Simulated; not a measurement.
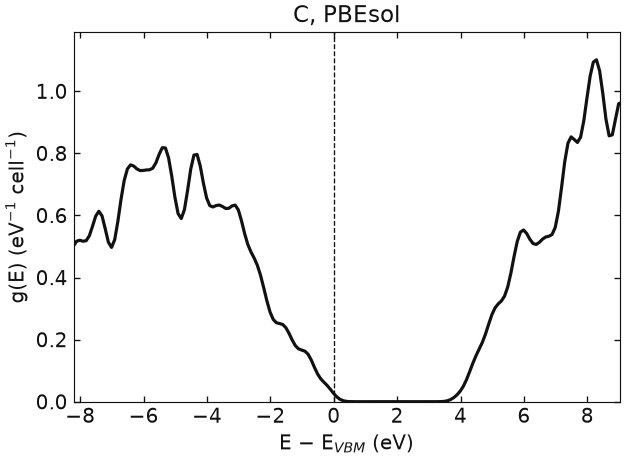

Density of states. Energies are counted from the top of the valence band. The DOS curve is built from the levels of the k mesh with Gaussians 0.55 eV wide, which also blur the band edges; ripples of that width can come from the mesh.

System: diamond-type C, space group Fd-3m, 2 atoms in the primitive cell.

Space group Fd-3m:1 (No. 227). a = 3.567 Å, b = 3.567 Å, c = 3.567 Å, α = 90.00°, β = 90.00°, γ = 90.00°
```
atom  site  symmetry       x       y       z
   C    8a      -43m  0.2500  0.2500  0.2500
```

Method: PBEsol, all-electron LAPW, no spin polarisation, no spin-orbit coupling, 13×13×13 k mesh.

Question: Is there a gap at the Fermi level, and how wide?

Answer: There is a gap; over the k points computed it is 4.02 eV (indirect; the smallest direct gap on the k mesh is 5.55 eV).

LDA, GGA and most meta-GGA functionals understate gaps. The cell is at −5 GPa in this functional. At ambient pressure diamond is metastable; the stable form of carbon is graphite.

Timing: the PBEsol band structure behind this (2 atoms in its input) took 6.4 s on one thread of Arm Neoverse V1, with a peak memory of 0.24 GiB. Launch command: `dft run input.yaml --threads 1 --pin off --max-ram 3072MiB --backend cpu --events-out ev --progress --plain --runs-dir out`. The host was shared, and the program was a development build.
